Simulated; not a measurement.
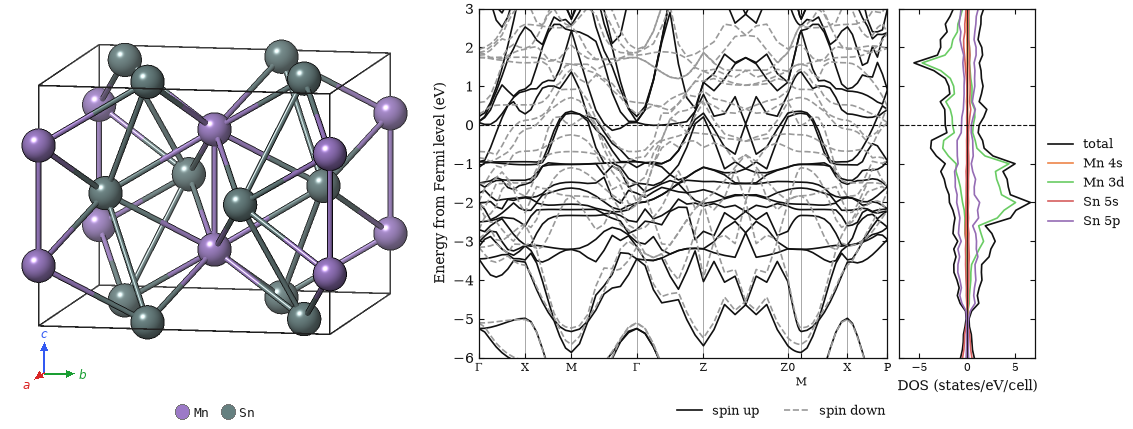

Write a caption that states what the plot shows.

Band structure and density of states of MnSn₂, space group I4/mcm, 6 atoms in the cell, beside the structure. DFT, PBE, PAW with the program's default frozen-core files, scalar-relativistic, spin-polarised, 8×8×7 k mesh, 420 eV cutoff. Energies are counted from the Fermi level. The path runs straight from each named point to the next. The partial curves are projected on Löwdin-orthogonalised atomic shells. Spin-down states are drawn negative.

A metal: 4 spin-up and 3 spin-down bands cross the Fermi level along this path. At Γ the nearest levels lie 0.69 eV below and 0.06 eV above the Fermi level. The density of states at the Fermi level is about 3.6 per eV and cell (mean within 0.25 eV), or 0.6 per atom. By projected weight, the states within 0.3 eV of the Fermi level are Mn 3d (60 %) and Sn 5p (30 %).

The atoms aren't at rest in this cell (largest force 0.4 eV/Å), so the relaxed material can differ.

The run behind this (6 atoms in its input) took 64 s on 2 threads (processor not recorded). The program was a development build.
